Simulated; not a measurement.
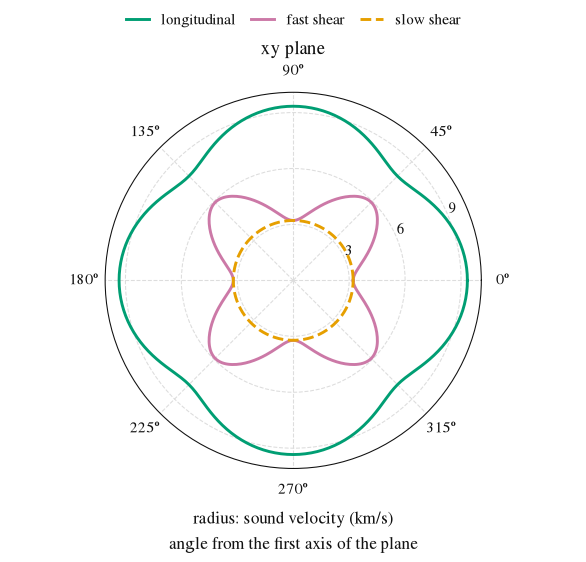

Plotted: sound velocities against the direction of travel in the xy plane, from the elastic constants and the density for ZrO₂, space group Fm-3m (No. 225).

Starting cell:
```yaml
crystal:
  lattice:
    - [0.00000, 2.54507, 2.54507]
    - [2.54507, 0.00000, 2.54507]
    - [2.54507, 2.54507, 0.00000]
  atoms:
    - { symbol: Zr, position: [0.00000, 0.00000, 0.00000] }
    - { symbol: O, position: [0.75000, 0.75000, 0.75000] }
    - { symbol: O, position: [0.25000, 0.25000, 0.25000] }
```

Calculation: plane-wave DFT, no spin polarisation; elastic constants in Voigt order on the axes of the given cell. Level: PBE.

k mesh 7×7×7; occupations fixed; potentials built-in PAW; wave cutoff 420 eV; density cutoff 1680 eV; program settings xc grid level 2, xc grid task forces.

How fast does sound travel along the Cartesian axes?

Answer. Along x the longitudinal wave runs at 9.34 km/s and the transverse ones at 3.21 and 3.21 km/s, the same along y and z; along x + y they run at 7.91, 5.92 and 3.21 km/s (density 6.21 g/cm³).

Limits of the calculation: cell stressed by over 3 GPa.

Time and hardware: the PBE elastic-constant run behind this (3 atoms in its input) took 8.7 s (wall time) on 2 threads of Arm Neoverse V1, with a peak memory of 0.34 GiB. Launch command: `dft run input.yaml --threads 2 --pin off --max-ram 5632MiB --backend cpu --events-out ev --progress --plain --runs-dir out`. The host was shared, and the program was a development build.
